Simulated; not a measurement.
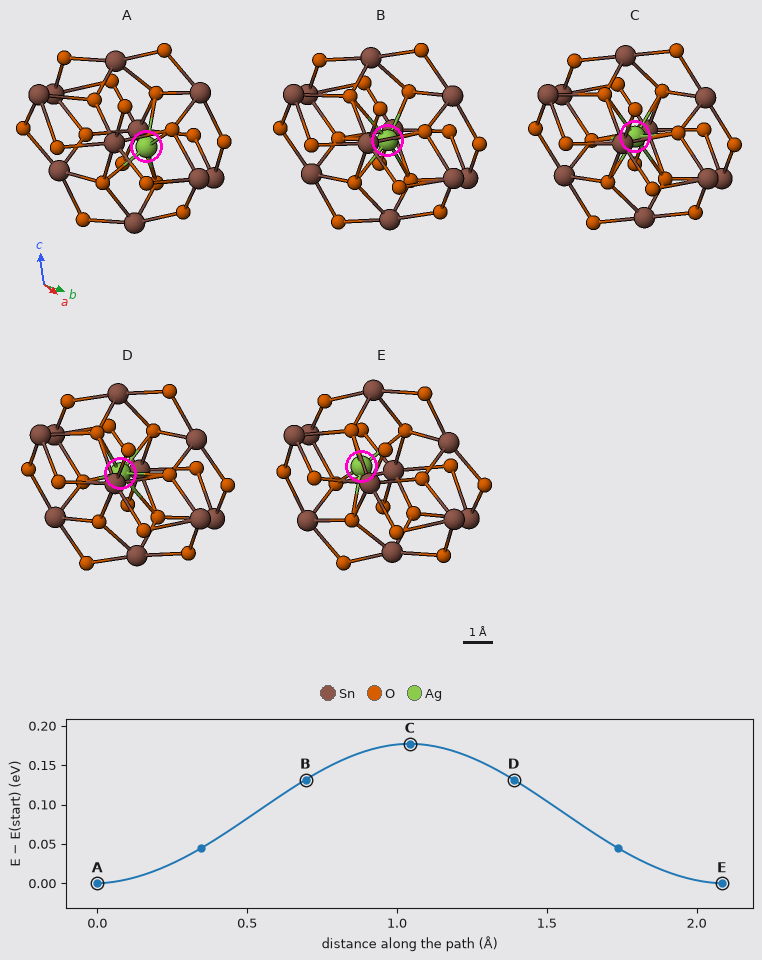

A nudged-elastic-band calculation for a defect cell of composition AgSn4O8 (cell charge +1) (13 atoms in the cell). Images are numbered from 0 (start) to 6 (end). Frames A to E are images 0, 2, 3, 4, 6. A ball-and-stick model of the atoms within 4.4 Å of the middle of the path, seen slightly off an axis. The moving atom is ringed, with any periodic copies. Bonds to atoms that aren't drawn are left out.

These are results of DFT PBE, scalar-relativistic, plane waves, PAW, not measurements. Set-up: plane-wave cutoff 420 eV; k-point mesh 3 × 3 × 3; Gaussian smearing 0.02 eV; 5 movable images; climbing image.

Q: What happens along the path, and what is the barrier?

A: The Ag atom travels furthest, 1.58 Å from end to end, along [−1 −1 0], on a straight line. At the highest image its nearest neighbour (O) is 2.14 Å away, against 2.21 Å at the start, and the surrounding atoms stand up to 0.09 Å off the mean of their end positions. The barrier is about 0.177 eV in both directions, with image 3 at the top; the ends have the same energy. The band converged in 4 iterations, with a climbing image at the top.

Limits of the set-up: the periodic images lie only 5.8 Å apart, so the values are limited by the cell's size; the cell is charged, on a uniform background, and energies carry no finite-size correction.

The run took 2.2 min on 4 threads of Arm Neoverse V2, with other jobs on the host, peak memory 1.2 GiB.
